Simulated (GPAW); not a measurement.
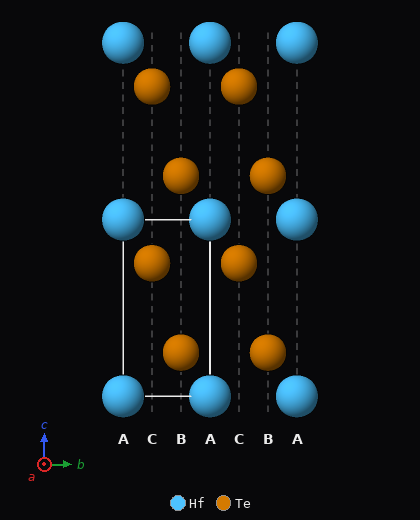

The picture looks along a close-packed row of the hexagonal mesh; c points upwards. The dashed lines mark the three columns A (0, 0), B (1/3, 2/3) and C (2/3, 1/3). The sequence starts with the first layer at or above the cell's origin.

System HfTe2; source of the atomic positions: a cell listed in the Materials Project, as set up for an electronic-structure calculation.

Q: List the layers of one repeat.

A: Hf(A) – Te(B) – Te(C) (three layers in 7.03 Å).

Q: How are the Te layers alone stacked?

A: Te layers alone: BC, the hexagonal close-packed type.

Q: Which positions between or in the Te layers do the other atoms fill?

A: Hf: one octahedral site, counted in one hexagonal cell. One of the two gaps between Te layers is empty, 3.55 Å wide.

Q: What short polytype symbol fits?

A: Polytype symbol 1T, the symbol of a layered MX2 polytype (number of slabs in the repeat and lattice).

Cost: a run of the PBE single point behind this (3 atoms in its input) took 61 s of wall time on one thread of Intel Xeon Platinum 8259CL (Skylake/Cascade Lake). The host was shared with other jobs.
